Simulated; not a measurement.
Structure data:

```yaml
crystal:
  lattice:
    - [4.03143, 0.00000, 0.00000]
    - [0.00000, 4.03143, 0.00000]
    - [0.00000, 0.00000, 6.69049]
  atoms:
    - { symbol: Sr, position: [0.00000, 0.00000, 0.00000] }
    - { symbol: C, position: [0.00000, 0.00000, 0.40796] }
    - { symbol: C, position: [0.50000, 0.50000, 0.09204] }
    - { symbol: Sr, position: [0.50000, 0.50000, 0.50000] }
    - { symbol: C, position: [0.50000, 0.50000, 0.90796] }
    - { symbol: C, position: [0.00000, 0.00000, 0.59204] }
```

Characterise the structure given above.

The stoichiometry is SrC₂. Space group I4/mmm (No. 139), lattice body-centred tetragonal. The cell comprises 2 formula units: 2 Sr, 4 C. The neighbours of Sr are ten C at 2.73 to 2.92 Å. C is linked to five Sr and one C (2.73 to 2.92 Å to Sr, 1.23 Å to C). The bonds build a three-dimensional framework.

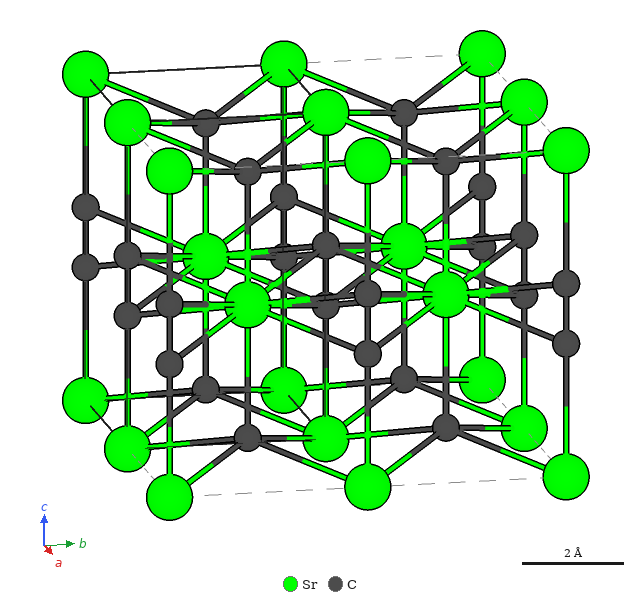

View slightly off an axis, drawn as a ball-and-stick model. The drawing covers 2×2×1 cells, and the solid lines enclose one conventional unit cell.

It goes back to a structure listed in the Materials Project. Earlier steps of the study may have refined or changed the cell and positions. An electronic-structure calculation with the program was run on it.

The run behind this (3 atoms in its input) took 5 min of wall time on one NVIDIA H100 GPU, with 2 threads of AMD EPYC 7R13 (Zen 3). The host was shared, so the time is rough. The program was a development build.
